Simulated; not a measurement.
System: Cu₃Ni, space group Cmmm (No. 65).

Structure:
```
CELL_PARAMETERS angstrom
1.31616 -2.06036 0.00000
1.31616 2.06036 0.00000
0.00000 0.00000 8.24586
ATOMIC_POSITIONS crystal
Cu 0.50000 0.50000 0.24669
Cu 0.00000 0.00000 0.50000
Cu 0.50000 0.50000 0.75331
Ni 0.00000 0.00000 0.00000
```

Calculation: all-electron LAPW DFT, collinear spins; energies at scaled volumes of the given cell, shape and fractions fixed, counted from the fit's minimum, third-order Birch-Murnaghan fit. Level: PBEsol, collinear spin.

| setting | value |
| --- | --- |
| k mesh | 12×12×4 |
| occupations | Fermi–Dirac |
| smearing width | 0.05 eV |
| potentials | all electron LAPW, scalar relativistic |
| program settings | basis error eV/atom 0.001 |

Predict the energy and pressure against volume. The volume takes the values 10.51, 10.73, 10.96, 11.18, 11.40, 11.63, 11.85 Å³/atom.

A third-order Birch–Murnaghan fit gives V0 = 11.08 Å³/atom, B0 = 182 GPa and B′ = 5.0. The energy is 18.81 meV/atom at volume 10.51 Å³/atom and 26.38 meV/atom at 11.85 Å³/atom; the lowest computed point is at volume 11.18 Å³/atom (0.47 meV/atom). The pressure falls from 11.06 GPa at volume 10.51 Å³/atom to −10.30 GPa at 11.85 Å³/atom, and changes sign near 11.09 Å³/atom.

```
volume (Å³/atom)  energy (meV/atom)  pressure (GPa)
           10.51              18.81           11.06
           10.73               6.73            6.35
           10.96               0.85            2.17
           11.18               0.47           -1.54
           11.40               4.95           -4.82
           11.63              13.76           -7.73
           11.85              26.38          -10.30
```

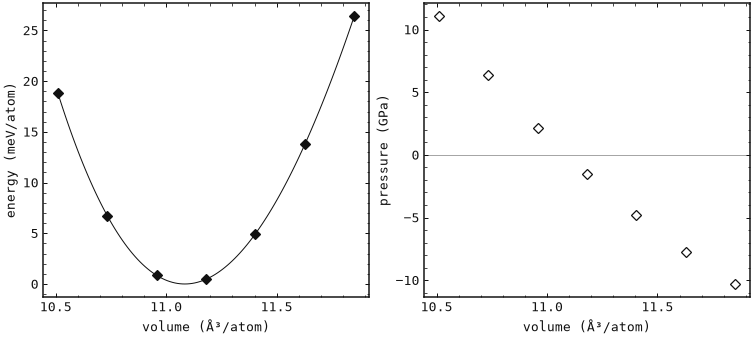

Keep in mind: the program warns: seeded moment not kept; the atomic fractions, and in a volume scan the shape, are frozen while scaling, which makes layered, chain and framework solids too stiff.

The PBEsol equation of state behind this (4 atoms in its input) needed 12 min of wall time on 4 threads of Arm Neoverse V2. The host was shared with other jobs. The program was a development build.
